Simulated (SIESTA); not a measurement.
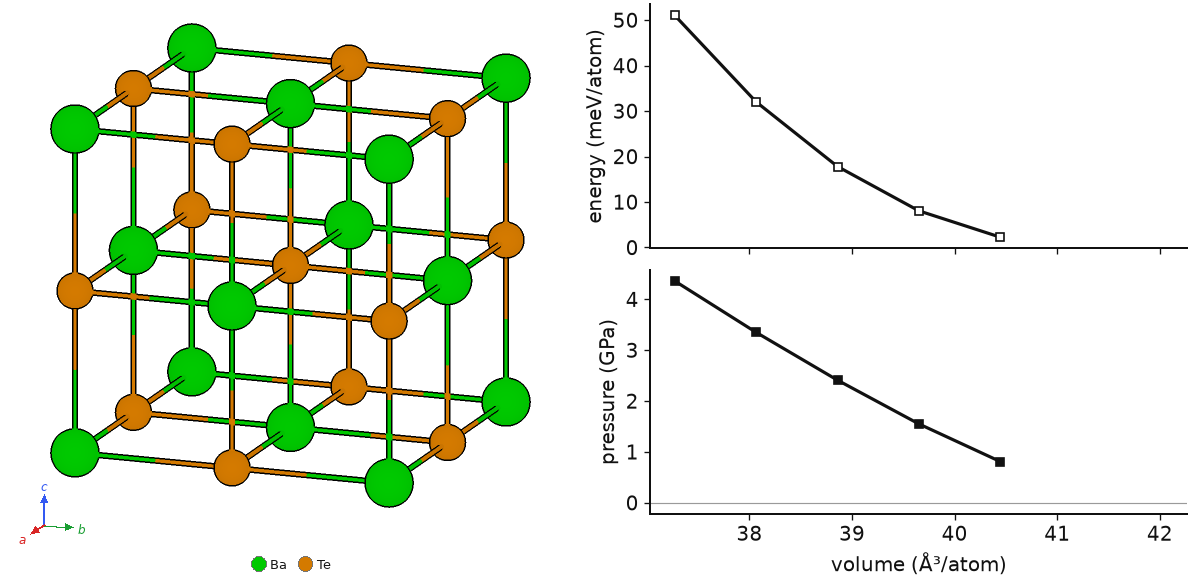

The plot gives the computed energy and pressure against volume for BaTe, space group Fm-3m (No. 225). The conventional cell is drawn beside the plot.

Starting cell:
```cif
data_structure
_symmetry_space_group_name_H-M 'P 1'
_symmetry_Int_Tables_number 1
_cell_length_a 4.8225
_cell_length_b 4.8225
_cell_length_c 4.8225
_cell_angle_alpha 60.000
_cell_angle_beta 60.000
_cell_angle_gamma 60.000
_cell_volume 79.30
loop_
_atom_site_label
_atom_site_type_symbol
_atom_site_fract_x
_atom_site_fract_y
_atom_site_fract_z
_atom_site_occupancy
Ba1 Ba 0.00000 0.00000 0.00000 1
Te1 Te 0.50000 0.50000 0.50000 1
```

Computed with SIESTA 5.4.2: DFT in numerical atomic orbitals with pseudopotentials, no spin polarisation; energies at scaled volumes of the given cell, shape and fractions fixed, counted from the fit's minimum, third-order Birch-Murnaghan fit. Level: LDA.

- k mesh: 7×7×7
- occupations: Fermi–Dirac
- smearing width: 0.05 eV
- potentials: PseudoDojo 0.4 standard, converted to PSML, two zetas on semicore shells
- program settings: basis DZP, mesh cutoff 500 Ry

The points at volume 41.24 Å³/atom and 42.03 Å³/atom are left out of the plot. What values does the calculation give there?

```json
{"volume (Å³/atom)": "41.24", "energy (meV/atom)": "0.04", "pressure (GPa)": "0.11"}
{"volume (Å³/atom)": "42.03", "energy (meV/atom)": "1.08", "pressure (GPa)": "-0.52"}
```

Limits of the calculation: mulliken charges mean little with such far-reaching orbitals.

Run time: a run of the LDA equation of state behind this (2 atoms in its input) took 2.1 min on one thread of Arm Neoverse V2. The host was shared, so the time is rough.
